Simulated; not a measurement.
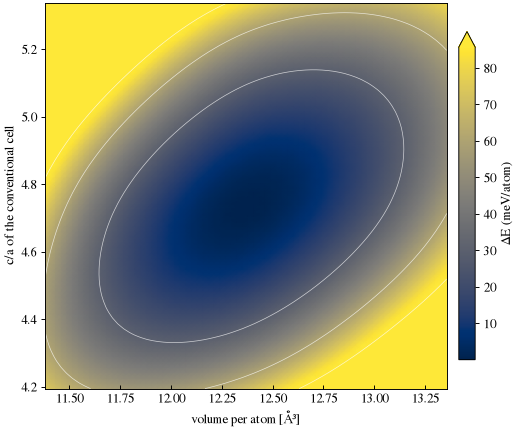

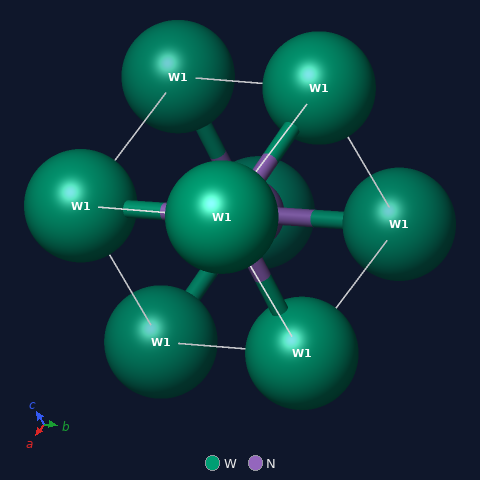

Energy landscape of WN2 (R-3m, No. 166; 3 atoms in the cell). The energy is mapped over volume and the cell's shape. First axis: volume per atom. Second axis: c/a of the conventional cell. Nothing is relaxed (fractional coordinates fixed). Grid: 5 × 5 points. Points are written as (first, second). Energies are in meV/atom, from the lowest grid point. The band gap closes in part of the range. Method: DFT PBE+D3(BJ), scalar-relativistic, plane waves, PAW. Settings: cutoff 520 eV, k-mesh 15×15×15, gaussian smearing 0.03 eV, no spin polarisation.

Drawn: a smooth colour map with a few white contour lines, one colour for all values above the top of the scale. Between grid points the surface is interpolated. The second picture is the structure at the lowest point

**Summarise what can be read from the map.**

The lowest grid point is at (12.37 Å³, 4.731). No other kind of well shows on this grid. The highest grid point, (11.38 Å³, 5.338), lies 240 meV/atom above the lowest. Round the minimum the valley is somewhat tilted: raising volume per atom shifts the best value of c/a of the conventional cell upwards (coupling k₁₂/√(k₁₁k₂₂) about −0.5).

The values on the grid:

```csv
"c/a of the conventional cell ↓, volume per atom →",11.38,11.87,12.37,12.86,13.36
5.338,240,138,83,67,81
5.025,136,56,20,20,49
4.731,78,18,0,16,58
4.455,59,19,18,49,104
4.194,75,54,70,114,182
```

The input of one point:

```yaml
crystal:
  lattice:
    - [1.5030267986, 0.8677729267, 4.7409240899]
    - [-1.5030267986, 0.8677729267, 4.7409240899]
    - [0.0, -1.7355458535, 4.7409240899]
  atoms:
    - { symbol: W, position: [0.0, 0.0, 0.0] }
    - { symbol: "N", position: [0.260182733, 0.260182733, 0.260182733] }
    - { symbol: "N", position: [0.739817267, 0.739817267, 0.739817267] }
basis:
  ecutwfc: 520.0
kpoints:
  mp_grid: { grid: [15, 15, 15] }
hamiltonian:
  xc: pbe
  pseudopotentials: { kind: paw, paw: { folder: soft_1 } }
  dispersion: d3bj
scf:
  occupations: { method: gaussian, width: 0.03 }
output:
  forces: true
  stress: true
  eigenvalues: true
  write_density: true
  write_potential: true
  elf: true
  volumetric_format: npy
```

Each point was launched as `dft run input.yaml --threads 1 --pin off --max-ram 2048MiB --backend cpu --events-out ev --progress --plain --runs-dir out`. The whole map (25 points run) took 13 min on 1 thread of Arm Neoverse N1, with other jobs on the host.
